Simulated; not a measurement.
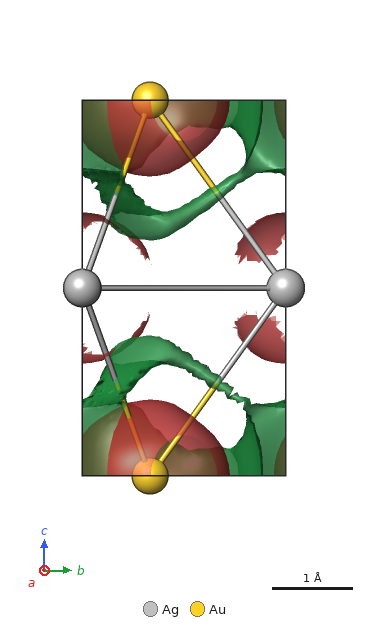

Figure 1: AgAu. Bonding charge density, ρ(crystal) − Σ ρ(neutral atoms): green surfaces at +0.03 and red ones at −0.03 e/Å³, in the conventional cell seen along the a axis (the regions close to the nuclei are left out). Cores are masked to 0.9 Å (Ag) and 0.9 Å (Au).

Space group P-6m2; the calculation finds a residual pressure of about −5 GPa at this fixed cell. The cell comes from a database of computed structures, not from a measurement.

All numbers below come from DFT PBEsol, scalar-relativistic, plane waves, PAW.

Core electrons are frozen (PAW), so the fields are smoothed inside the atomic spheres.

Input

```
crystal:
  lattice:
    - [2.9351665953, 0.0, 0.0]
    - [-1.4675832977, 2.5419288359, 0.0]
    - [0.0, 0.0, 4.69690505]
  atoms:
    - { symbol: Ag, position: [0.0, 0.0, 0.5] }
    - { symbol: Au, position: [0.66666667, 0.33333333, 0.0] }
basis:
  ecutwfc: 420
  fft_grid_basis: typed
kpoints:
  mp_grid: { grid: [15, 15, 8] }
hamiltonian:
  xc: pbesol
  pseudopotentials: { kind: paw }
scf:
  occupations: { method: gaussian, width: 0.05 }
output:
  forces: true
  stress: true
  eigenvalues: true
  bader: true
  write_density: true
  volumetric_format: npy
  elf: true
```

Command:

```sh
dft run input.yaml --threads 1 --pin off --max-ram 2560MiB --backend cpu --events-out ev --progress --plain --runs-dir out
```

The picture shows the conventional cell (a = 2.94 Å, b = 2.94 Å, c = 4.70 Å, α = 90.00°, β = 90.00°, γ = 120.00°).

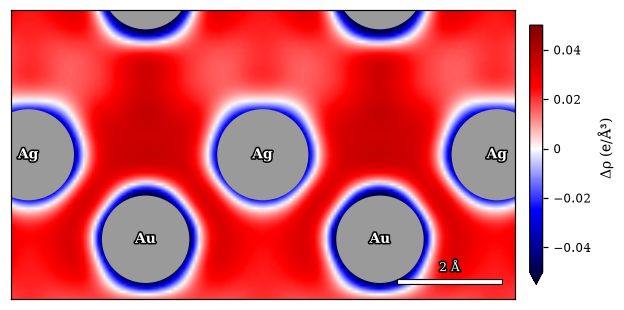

Second picture: a map on the (110) plane of the conventional cell, with grey discs over the atomic cores.

> Describe the bonding charge.

Ag–Au (2.90 Å): Δρ is +0.03 e/Å³ at the midpoint.
- Ag–Ag (2.94 Å): Δρ is +0.02 e/Å³ at the midpoint (this contact isn't in the plane drawn).
- Au–Au (2.94 Å): Δρ is +0.04 e/Å³ at the midpoint (this contact isn't in the plane drawn).
- Over the whole cell, outside the masked cores, the largest gain, 0.04 e/Å³, lies 1.7 Å from a gold nucleus and 2.3 Å from a silver one, and the largest loss lies at the edge of the masked core of Au.
- In all about 0.24 e an atom is rearranged against the free atoms.

Run time: the run behind this (2 atoms in its input) needed 29 s of wall time on one thread of Arm Neoverse N1, with a peak memory of 0.39 GiB. The host was shared, so the time is rough. The program was a development build.
